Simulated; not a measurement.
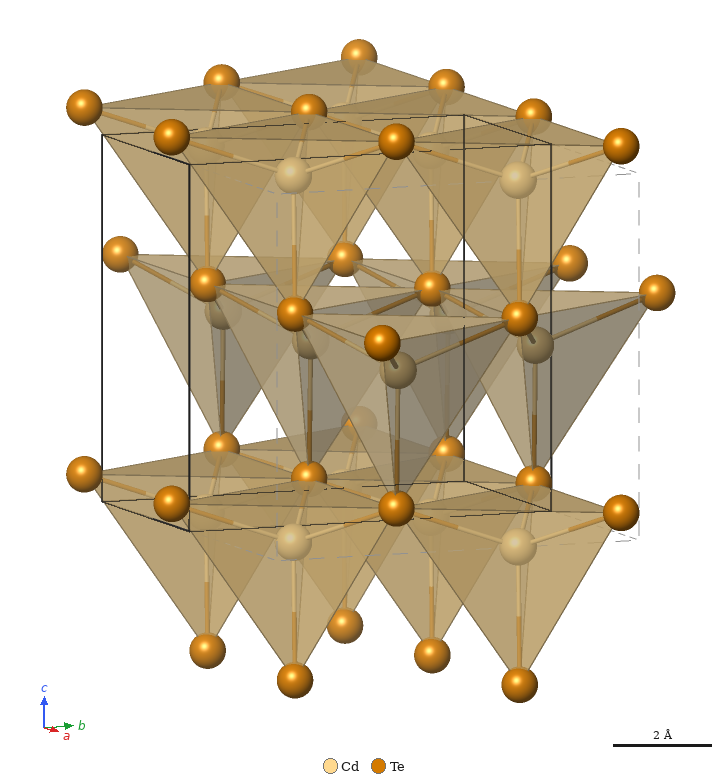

We look at a polyhedral model of the crystal slightly off an axis. The drawing covers 2×1×1 cells, and the solid lines enclose one conventional unit cell. Some atoms of the next cells are drawn as well. Cell: a = 4.730 Å, b = 8.026 Å, c = 7.596 Å, α = 90.00°, β = 90.00°, γ = 90.00°.

What is this?

The solid is CdTe. Its lattice is base-centred orthorhombic, its space group Cmc2_1 (No. 36). With Z = 4, the cell contains 4 Cd, 4 Te. The polyhedra are CdTe4 tetrahedra; they share corners. The neighbours of Cd are four Te in a tetrahedral arrangement at about 2.9 Å. Te bonds to four Cd in a tetrahedral arrangement at about 2.9 Å. The bonds build a three-dimensional framework.

Origin of the cell: a structure listed in the Materials Project. The cell was then strained or its atoms displaced on purpose. A calculation with the program used it as input.

The r2SCAN single point behind this (4 atoms in its input) took 14 s on 4 threads of Arm Neoverse V1, with a peak memory of 0.79 GiB. The host was shared with other jobs. The program was a development build.
